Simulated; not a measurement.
**Run report: WS₂, single-point calculation**

- system: WS₂ (Cm, 3 atoms in the cell)
- method: DFT PBEsol+D3(BJ), scalar-relativistic, plane waves, PAW, no spin polarisation

The structure derives from an entry of the Crystallography Open Database. It belongs to a series of runs on one base structure; here: atom 1 (W) moved by (-0.150, +0.000) A along y and z. Figures and captions count atoms from 1; the log counts them from 0 in places.

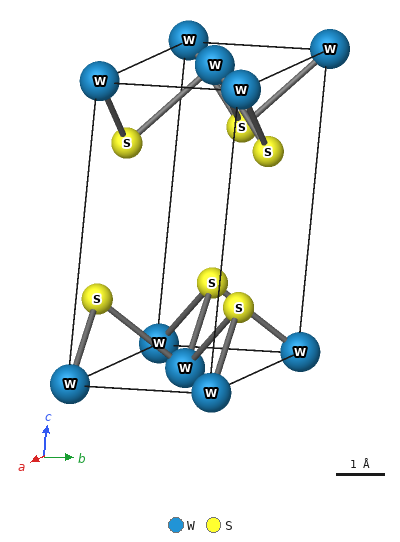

*The structure (ball-and-stick view of the cell 2 times as large as that of the calculation, set on its symmetry axes, seen slightly off an axis). An atom can appear more than once, as a periodic image.*

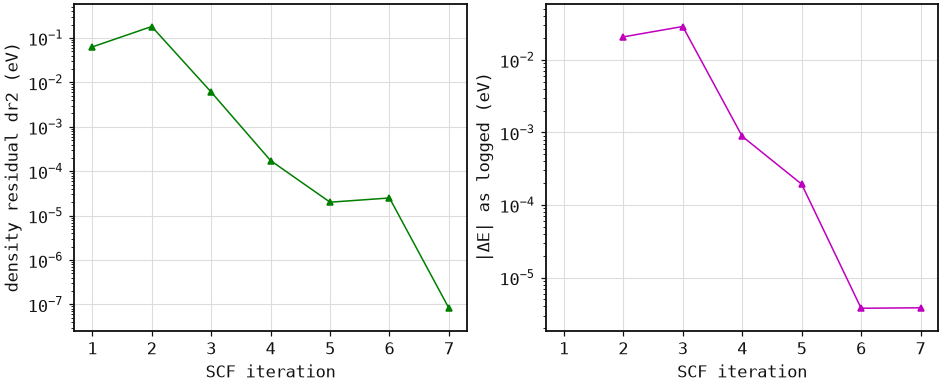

*Convergence of the self-consistent field: density residual dr2 and size of the energy change against the SCF iteration.*

The residual comes down, with one marked jump up, by a factor of about 3, at step 2.

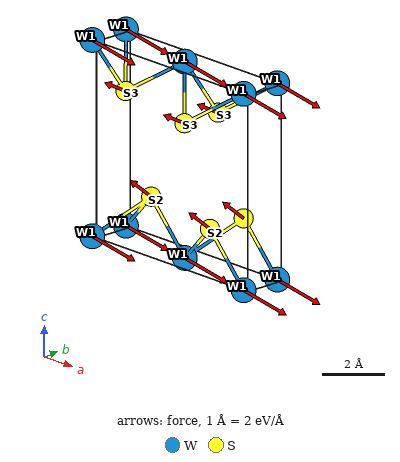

*Forces on the atoms as red arrows (ball-and-stick view of the cell 2 times as large as that of the calculation, set on its symmetry axes, seen slightly off an axis; atoms are numbered from 1 in the order of the input).*

The largest act on W1 (3.37 eV/Å); S2 (1.83 eV/Å); S3 (1.58 eV/Å). The geometry is not a stationary point of this energy.

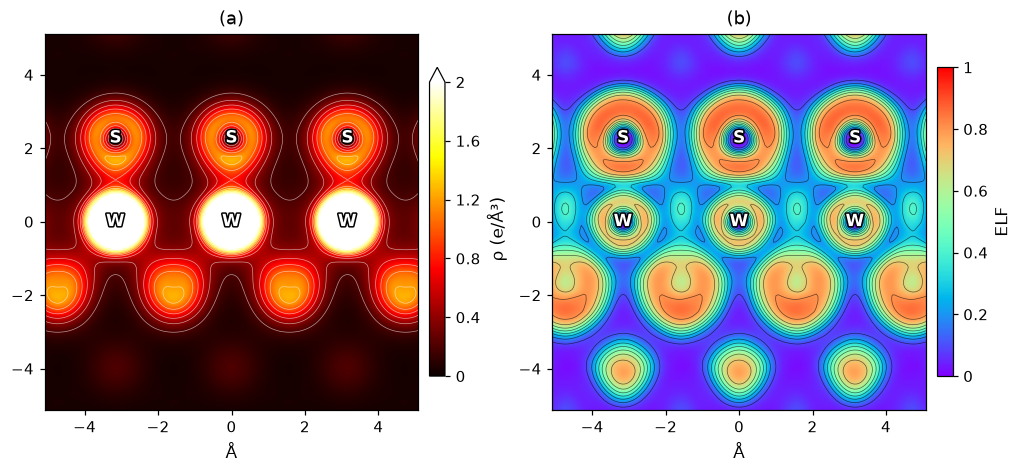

*(a) valence electron density; (b) electron localisation function on the (101) plane of the conventional cell.*

Atoms in the plane: W and S. W–S (2.28 Å): the density is about 0.8 e/Å³ at the midpoint; the ELF is about 0.50 at the midpoint. Away from the nuclei the density in this plane falls to 0.04 e/Å³ at its lowest. The strong features right at W lie inside the PAW spheres (semicore, d or f shells) and say nothing about bonding. The fields are those of the smooth PAW valence density.

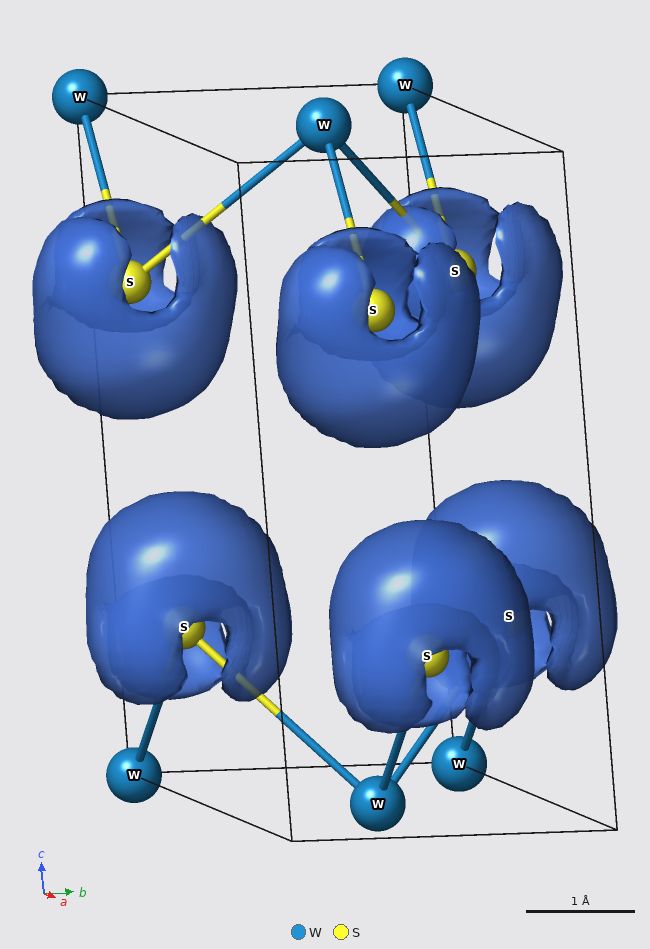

*Isosurface of the electron localisation function at 0.8 (blue), seen slightly off an axis. Only the valence region is drawn (cores and ρ < 0.01 e/Å³ removed). Sticks mark near contacts. The outline is the cell set on symmetry axes.*

Values along some short contacts: W–S (2.28 Å): the ELF is about 0.50 at the midpoint. W–S (2.45 Å): the ELF is about 0.45 at the midpoint.

The input that produced these results follows, with the program's output.

## Input file
```yaml
crystal:
  lattice:
    - [1.5790003843, 0.9116362969, 6.16333]
    - [-1.5790003843, 0.9116362969, 6.16333]
    - [0.0, -1.8232725938, 6.16333]
  atoms:
    - { symbol: W, position: [-0.027423217, -0.027423217, 0.054846434] }
    - { symbol: S, position: [0.7503, 0.7503, 0.7503] }
    - { symbol: S, position: [0.581, 0.581, 0.581] }
basis:
  ecutwfc: 420
kpoints:
  mp_grid: { grid: [12, 12, 12] }
hamiltonian:
  xc: pbesol
  dispersion: d3bj
scf:
  occupations: { method: gaussian, width: 0.05 }
output:
  forces: true
  stress: true
  eigenvalues: true
  write_density: true
  write_potential: true
  elf: true
  volumetric_format: npy
```

Run as:
```bash
dft run input.yaml --threads 1 --pin off --max-ram 2560MiB --backend cpu --events-out ev --progress --plain --runs-dir out
```

## What the program printed
```
basis.fft_grid_basis auto: the FFT boxes are laid along the combinations [[1, -1, 0], [0, 1, 0], [0, -1, 1]] of the cell's own vectors, 3.158, 6.427 and 3.158 Å long. The dense box has 24×45×24 points. Along the cell's own vectors, as sized, it would have 45×45×45, 3.52 times as many. Of the 2 symmetry operations that the crystal satisfies within crystal.symmetry.tolerance (time reversal apart; of a slab, those that keep its plane) the dense box along the cell's own vectors carries 2, and the one as laid loses 1 of those. basis.fft_grid_basis: typed keeps the cell's own vectors: state it where this run's energies or levels are differenced outside the engine with another run's, or held beside a run that keeps those vectors. Those combinations have planes normal to reciprocal vector 3, as the cell's own vectors have. Each planar average written beside output.write_density, output.write_potential has a row for each plane of the box: 24. The volumetric files lie along those combinations, not along the cell's own vectors: a cube or XSF file states them, and fields.json those of NumPy files.
Engine: dft, x86_64-unknown-linux-gnu
Pseudopotentials: kind: paw
Pseudopotential: W, paw, valence charge 14, recommended cutoff 420 eV (normal), W.paw
Pseudopotential: S, paw, valence charge 6, recommended cutoff 420 eV (normal), S.paw
Functional definition: PBEsol
  exchange = pbesol_x
  correlation = pbesol_c
Crystal: 3 atoms, lattice volume = 53.232 Å³
Basis set: ecut = 420 eV, 1011 PW (Γ), FFT grids on a1−a2, a2, −a2+a3, exchange–correlation on 48×90×48 points (8 copies of the dense FFT grid, shifted against one another)
Bands: 17, of which v1, the nominal top of the filled ones, is band 13 counted from 1 (12 counted from 0)
Symmetry: 2 space group operations
Space group: Cm (ITA 8), of the structure as read, at distance tolerance 3.8e-5 Å
k-points: 476 of 1728 (time reversal used)
Non-local potential: W, projectors of the file, l = 0: 3, l = 1: 2, l = 2: 2, l = 3: 1
Non-local potential: S, projectors of the file, l = 0: 2, l = 1: 2, l = 2: 2
PAW form: soft (Blöchl's): semilocal exchange-correlation on the pseudo side does not see the compensation charge
PAW frozen core: W, regenerated for the run's functional, and the local potential with it (the file was generated under x = pbe(κ = 0.804, μ = 0.2195149727645171), c = pbe(β = 0.06672455060314922))
PAW frozen core: S, regenerated for the run's functional, and the local potential with it (the file was generated under x = pbe(κ = 0.804, μ = 0.2195149727645171), c = pbe(β = 0.06672455060314922))
PAW one-centre angular grid: W, 590 points (default); XC on 64 Gauss nodes
PAW one-centre angular grid: S, 110 points (default); XC on 64 Gauss nodes
Initial density: superposition of atomic densities (neutral atoms: chi_scale 0, normalization atom), corrected by the library's trained network
Initial wavefunctions: pseudopotential atomic-orbital guess
Functional: x = pbesol(κ = 0.804, μ = 0.12345679012345678), c = pbesol(β = 0.046)
SCF iter   1: F=—  HF=-12029.979735 eV  |F-HF|=—  |Δ(HF+E_count)|=         —  Δρ=8.48e-3  dr2=6.31e-2  ethr=1.77e-3  ⟨swp⟩=6.0  Hψ=46785  notcnv=0
preconditioner: auto → none  [insulator: Δε(μ)=0.863 eV  Ē_g=8.769 eV  σ=0.050 eV  W_gap=1.00  n_scr=16 (ndim 8)  ℏωp=21.6 eV  f_vac=0.015  D(μ)=0.00/eV (n_scr^D=0)  ε∞_Penn≈7.1]
SCF iter   2: F=—  HF=-12030.000523 eV  |F-HF|=—  |Δ(HF+E_count)|=   2.08e-2  Δρ=9.93e-3  dr2=1.82e-1  ethr=2.43e-4  ⟨swp⟩=3.4  Hψ=18976  notcnv=0  recentre
SCF iter   3: F=—  HF=-12029.971589 eV  |F-HF|=—  |Δ(HF+E_count)|=   2.89e-2  Δρ=3.67e-3  dr2=6.08e-3  ethr=2.43e-4  ⟨swp⟩=3.0  Hψ=14331  notcnv=0
SCF iter   4: F=—  HF=-12029.972474 eV  |F-HF|=—  |Δ(HF+E_count)|=   8.85e-4  Δρ=9.66e-4  dr2=1.74e-4  ethr=2.34e-5  ⟨swp⟩=2.2  Hψ=12681  notcnv=0
SCF iter   5: F=—  HF=-12029.972668 eV  |F-HF|=—  |Δ(HF+E_count)|=   1.94e-4  Δρ=2.40e-4  dr2=2.01e-5  ethr=6.68e-7  ⟨swp⟩=2.0  Hψ=11392  notcnv=0
SCF iter   6: F=—  HF=-12029.972672 eV  |F-HF|=—  |Δ(HF+E_count)|=   3.78e-6  Δρ=1.20e-4  dr2=2.50e-5  ethr=7.74e-8  ⟨swp⟩=2.0  Hψ=11959  notcnv=0
SCF iter   7: F=-12029.972668 eV  HF=-12029.972668 eV  |F-HF|=6.44e-8  |Δ(HF+E_count)|=   3.83e-6  Δρ=1.75e-5  dr2=8.22e-8  ethr=3.85e-10  ⟨swp⟩=10.6  Hψ=70179  notcnv=0
SCF 1 converged in 7 iterations: F = -12029.972668 eV  dr2 = 8.22e-8
  greatest PAW one-centre occupation: 1.000 electrons in one spin orbital (limit 2), on the W atom at site 0 (counted from 0), in its partial waves of l = 0
SCF converged after 7 iterations
Free energy (F): -12029.972668 eV
Harris-Foulkes:  -12029.972668 eV  (|F-HF|=6.44e-8)
Internal energy: -12029.972668 eV  (E = F + TS)
E sigma→0 (E₀):  -12029.972668 eV
Fermi energy:    12.031108 eV
--- Per-component energies (eV) ---
  E_band       = -189.059150
  E_kinetic    = 667.216073
  E_local      = -1762.865602  (includes V_loc(G=0)·N_el)
  E_nonlocal   = 60.537522
  E_hartree    = 699.319535
  E_xc         = -458.795844
  E_vxc        = -415.115471  (∫ρ·V_xc dr)
  E_paw        = -9604.583537  (= ΣΔE_a)
  E_vpaw       = -137.470272  (= ΣTr[D̂ρ^β])
  E_aug_tail   = -0.000057  (compensation charges beyond the density's cutoff)
  E_ewald      = -1629.992652
  E_disp       = -1.153797  (pairwise vdW)
  E_core_change = 0.345691  (= ΣΔE_core)
  E_smearing   = -0.000000  (= −TS)
  E_closure    = 0.000000  (closes the sum)
  Σ components = -12029.972668   (vs F -12029.972668, Δ=0.00e0)
--- Forces (eV/Å), atoms counted from 1 ---
  atom   1  W      0.00000000     3.31170263    -0.62024874
  atom   2  S      0.00000000    -1.73709000     0.56912884
  atom   3  S      0.00000000    -1.57462780     0.05107450
  max |Σ_I F_I| component: 4.54e-5 eV/Å
--- Stress (GPa, compression-positive) ---
       -6.613702      -0.000000      -0.000000
       -0.000000      -0.043586      -0.531327
       -0.000000      -0.531326      -0.777789
  P = ⅓ Tr σ = -2.4784 GPa (-24.784 kbar)
--- Band table (eV; the first three rows and the last of 476) ---
  k-point 0: bands = ["-62.8778", "-27.2096", "-27.0189", "-26.9830", "-4.0224", "-2.0044", "3.9503", "7.9604", "8.2683", "8.6958", "10.0823", "10.1069", "10.3959", "13.0311", "13.6039", "14.4886", "14.6399"]
  k-point 1: bands = ["-62.8765", "-27.2048", "-27.0448", "-26.9889", "-3.8967", "-1.9789", "4.1053", "7.9539", "8.0858", "8.3637", "9.7873", "10.1506", "10.4471", "13.3559", "13.3658", "14.3599", "14.4829"]
  k-point 2: bands = ["-62.8730", "-27.1918", "-27.1148", "-27.0050", "-3.5365", "-1.9066", "4.5310", "7.2154", "7.7279", "8.4345", "9.1909", "10.0439", "10.2792", "12.9628", "13.9664", "14.1536", "14.4783"]
  k-point 475: bands = ["-62.8778", "-27.2097", "-27.0189", "-26.9830", "-3.7959", "-2.4406", "4.9933", "7.6942", "7.9448", "8.2765", "8.8275", "10.1216", "11.5977", "13.1168", "13.5255", "14.3233", "14.7460"]
```

## Summary

```tsv
quantity	value
outcome	converged
space group (tolerance 0.01 Å)	Cm (8)
electrons treated	26
free energy	−12029.9727 eV
Fermi energy	12.031 eV
gap on the k-point mesh	0.87 eV
pressure	−2.48 GPa
largest force (length of the vector)	3.369 eV/Å
hardware	1 thread of AMD EPYC (Zen 3), 32 GiB of memory available, shared host
wall time	40 s
peak memory	0.72 GiB
```

## Remarks

Spin–orbit coupling is left out, which matters for W.
